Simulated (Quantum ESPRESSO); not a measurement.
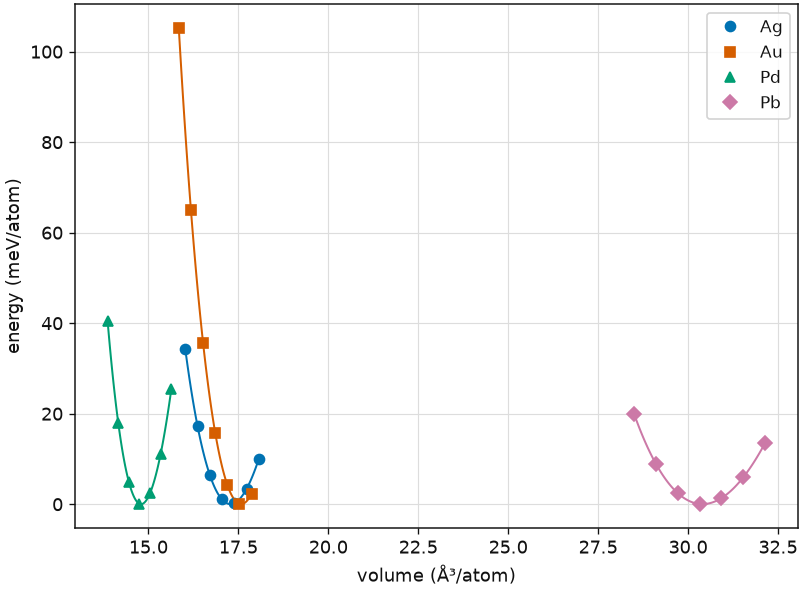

Figure. Energy against volume, with one curve for each element, for Ag, Au, Pb and Pd (all in space group Fm-3m (No. 225)).

Settings that differ: Ag: density cutoff 3810 eV, wave cutoff 952 eV, k mesh 8×8×8; Au: density cutoff 3810 eV, wave cutoff 952 eV, k mesh 8×8×8; Pd: density cutoff 3810 eV, wave cutoff 952 eV, k mesh 9×9×9; Pb: density cutoff 3050 eV, wave cutoff 762 eV, k mesh 7×7×7.

The fitted equilibrium volumes, smallest first, are Pd 14.795, Ag 17.280, Au 17.575, Pb 30.401 Å³/atom. The fitted bulk moduli, smallest first, are Pb 47.9, Ag 99.6, Au 156.3, Pd 192.2 GPa.

How it was computed, with Quantum ESPRESSO 7.5: plane-wave DFT, no spin polarisation; energies at scaled volumes of the given cell, shape and fractions fixed, counted from the fit's minimum, third-order Birch-Murnaghan fit. Level: r2SCAN.

- occupations: Fermi–Dirac
- smearing width: 0.05 eV
- potentials: SG15 PBE 1.2

Limits of the calculation: coarse k mesh (Ag, Au); coarse mesh (Pd, Pb); potentials made for another functional; spin-orbit coupling left out, heavy elements (Au, Pb).

Run times: 4 timed runs behind this (r2SCAN equation of state) needed 7.7 to 18 min of wall time each, on 2 MPI ranks of various Arm Neoverse and Intel Xeon processors. Launch command: `OMP_NUM_THREADS=1 mpirun -n 2 pw.x -nk 2 -in pw.in > pw.out`. The hosts were shared, so the times are rough.
